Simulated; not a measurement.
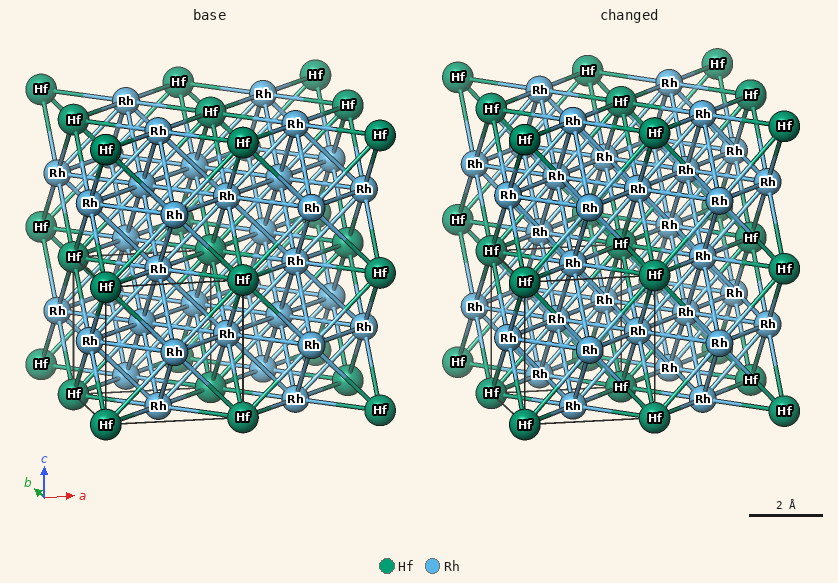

Left: a symmetric starting cell of HfRh$_{3}$. Right: the same structure after one change, at the same scale. Style: ball-and-stick. Shown: the cell of the calculation, repeated 2 × 2 × 2 with one cell outlined, slightly off an axis.

All numbers below come from DFT PBEsol, scalar-relativistic, plane waves, PAW. (plane-wave cutoff 420 eV; k-point mesh 10 × 10 × 10; occupations gaussian; smearing width 0.1 eV; no spin polarisation)

Question: What was changed?

Answer: The cell is strained by −5.4 % along a and +3.6 % across it (volume +1.5 %), the atoms keeping their fractional coordinates. No relaxation follows. The starting cell wasn't computed here and needn't be at equilibrium, so pressure and forces aren't due to the change alone.

Question: And its effect?

Answer: The pressure is −5.6 GPa (not all of it need come from the change, since the unchanged cell can be under pressure at this level too). The principal stresses (compression positive) are 3.0 GPa along a and −9.9 GPa across it. All forces vanish by symmetry. Some distances before and after: Hf–Rh 2.765 → 2.744 to 2.865 Å, Rh–Rh 2.765 → 2.744 to 2.865 Å. The space group (tolerance 0.01 Å) goes from Pm-3m (No. 221) to P4/mmm (No. 123).

Time and hardware: the PBEsol single point behind this (4 atoms in its input) took 8.6 s on one thread (processor not recorded). The program was a development build.
